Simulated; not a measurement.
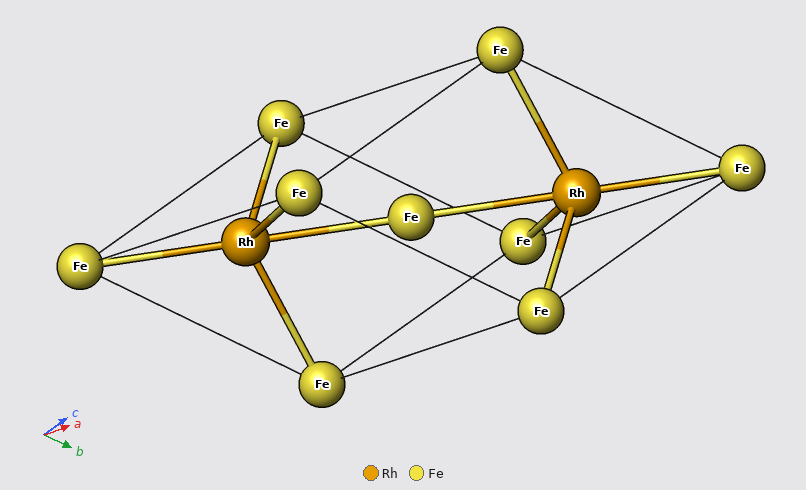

The structure above is drawn in ball-and-stick style and viewed from a general direction. The wireframe shows the simulation cell.

```cif
data_structure
_symmetry_space_group_name_H-M 'P 1'
_symmetry_Int_Tables_number 1
_cell_length_a 4.2944
_cell_length_b 4.2944
_cell_length_c 4.2944
_cell_angle_alpha 60.000
_cell_angle_beta 60.000
_cell_angle_gamma 60.000
_cell_volume 56.00
loop_
_atom_site_label
_atom_site_type_symbol
_atom_site_fract_x
_atom_site_fract_y
_atom_site_fract_z
_atom_site_occupancy
Rh1 Rh 0.25000 0.25000 0.25000 1
Rh2 Rh 0.75000 0.75000 0.75000 1
Fe1 Fe 0.00000 0.00000 0.00000 1
Fe2 Fe 0.50000 0.50000 0.50000 1
```

Theory: DFT, PAW plane waves, PBEsol+U, spin-orbit. Numerical settings: 420 eV cutoff, k-points on a 7×7×7 grid, cold smearing of 0.016 eV, U = 2.69 eV and J = 0.71 eV on Fe d, U = 1.71 eV and J = 0.50 eV on Rh d, spinor wavefunctions.

Q: Give the magnetic order and the moments.

A: In the lowest state found: non-collinear with a net moment (within this cell). Site moments: 2 Fe 3.2 μB and 2 Rh 0.6 μB. The net spin moment of the whole cell is 5.3 μB, including what lies between the atoms and on sites without an arrow.

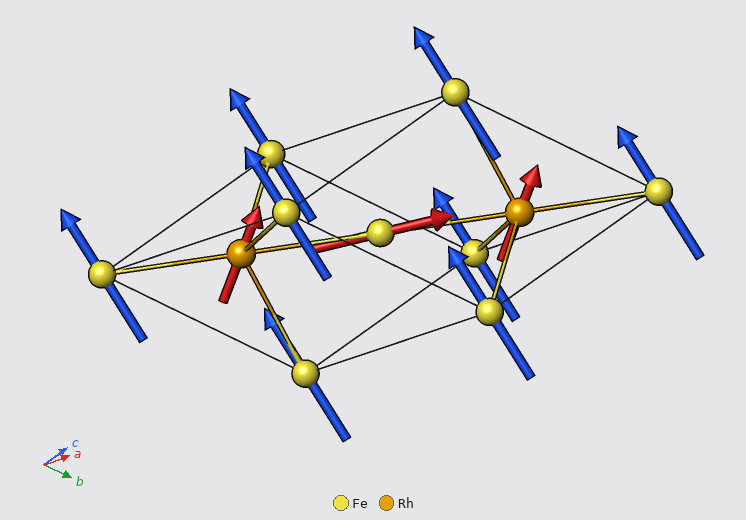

Arrows are the site magnetic moments above 0.25 μB; longer means larger, in their computed directions (spin part only); red points roughly along the largest moment (counted as +), blue roughly against it and purple across it.

About the cell: it is a structure as deposited in the Crystallography Open Database, scaled to 104.4 % of the listed volume, and it is unrelaxed. It was the input of a calculation with the program.

At this level of theory the cell isn't at rest (stretched, at -11 GPa), so its distances can differ from those at equilibrium, the more so the softer the solid, and its magnetic state may change on relaxation.

Cost: the run behind this (4 atoms in its input) took 21 min of wall time on 2 threads (processor not recorded). The program was a development build.
